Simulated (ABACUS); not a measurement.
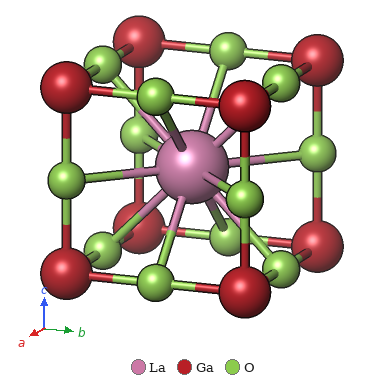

System: LaGaO₃, space group Pm-3m (No. 221). The picture shows the conventional cell.

Input of the run:
```
INPUT_PARAMETERS
suffix              LaGaO3
calculation         scf
basis_type          pw
pseudo_dir          ./
symmetry            1
dft_functional      pbe
ecutwfc             111
pseudo_rcut         10
nspin               1
nbands              26
ks_solver           dav
smearing_method     fd
smearing_sigma      0.00367493
scf_thr             1e-08
scf_nmax            100
mixing_type         broyden
mixing_beta         0.7
cal_force           1
cal_stress          1
kpar                4
```

Command:
```bash
OMP_NUM_THREADS=1 mpirun -np 4 abacus > log
```

Calculation (ABACUS 3.10.1): DFT in plane waves or numerical atomic orbitals with pseudopotentials, no spin polarisation; energies at scaled volumes of the given cell, shape and fractions fixed, counted from the fit's minimum, third-order Birch-Murnaghan fit. Level: PBE.

- k mesh: 7×7×7
- occupations: Fermi–Dirac
- smearing width: 0.05 eV
- potentials: PseudoDojo NC SR 0.4.1 PBE standard
- wave cutoff: 1510 eV
- density cutoff: 6041 eV
- program settings: basis pw

What does the calculation give for the energy and pressure against volume? The volume takes the values 11.27, 11.51, 11.75, 11.99, 12.23, 12.47, 12.71 Å³/atom.

A third-order Birch–Murnaghan fit gives V0 = 11.96 Å³/atom, B0 = 177 GPa and B′ = 4.5. The energy is 24.98 meV/atom at volume 11.27 Å³/atom and 22.67 meV/atom at 12.71 Å³/atom; the lowest computed point is at volume 11.99 Å³/atom (0.02 meV/atom). The pressure falls from 12.09 GPa at volume 11.27 Å³/atom to −9.29 GPa at 12.71 Å³/atom, and changes sign near 11.97 Å³/atom.

| volume (Å³/atom) | energy (meV/atom) | pressure (GPa) |
| --- | --- | --- |
| 11.27 | 24.98 | 12.09 |
| 11.51 | 10.36 | 7.50 |
| 11.75 | 2.26 | 3.37 |
| 11.99 | 0.02 | −0.34 |
| 12.23 | 3.03 | −3.66 |
| 12.47 | 10.74 | −6.63 |
| 12.71 | 22.67 | −9.29 |

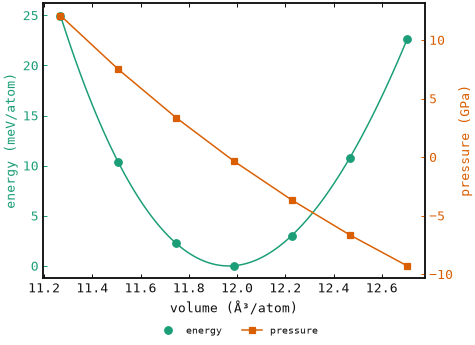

Time and hardware: 8 timed runs behind this (PBE equation of state; inputs of 5 atoms) needed 21 s to 2.9 min of wall time each (median 26 s), on 4 MPI ranks of Intel Xeon Platinum 8559C (Emerald Rapids). The hosts were shared with other jobs, which can slow a run.
